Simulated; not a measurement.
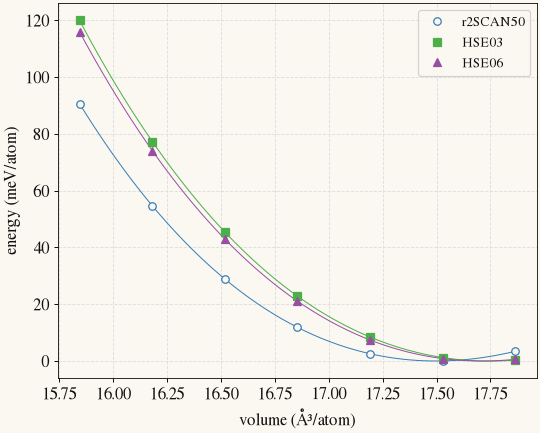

The picture above shows the energy against volume, with one curve for each functional, for Au (space group Fm-3m).

Method: plane-wave DFT, no spin polarisation; energies at scaled volumes of the given cell, shape and fractions fixed, counted from the fit's minimum, third-order Birch-Murnaghan fit. All runs: no spin polarisation.

k mesh 6×6×6; occupations Fermi–Dirac; smearing width 0.05 eV; potentials built-in PAW.

Settings that differ: r2SCAN50: density cutoff 2000 eV, wave cutoff 500 eV; HSE03: density cutoff 1680 eV, wave cutoff 420 eV; HSE06: density cutoff 1680 eV, wave cutoff 420 eV.

Tabulate the plotted points.

r2SCAN50:
```tsv
volume (Å³/atom)	energy (meV/atom)
15.84	90.65
16.18	54.77
16.52	28.89
16.85	11.82
17.19	2.55
17.53	0.07
17.87	3.41
```

HSE03:
```tsv
volume (Å³/atom)	energy (meV/atom)
15.84	120
16.18	77
16.52	45
16.85	23
17.19	8
17.53	1
17.87	0
```

HSE06:
```tsv
volume (Å³/atom)	energy (meV/atom)
15.84	116
16.18	74
16.52	43
16.85	21
17.19	7
17.53	1
17.87	1
```

Limits of the calculation: coarse k mesh; spin-orbit coupling left out, heavy elements.

Run times: 24 timed runs behind this took 6.1 to 75 s of wall time each (median 6.7 s), on 2 threads of AMD EPYC 7R13 (Zen 3) or Arm Neoverse V1. Of these: HSE06 single point (7 runs), 6.1 to 6.5 s each; r2SCAN50 equation of state, 75 s. The times give a sense of scale, and aren't a controlled comparison. The hosts were shared, and the program was a development build.
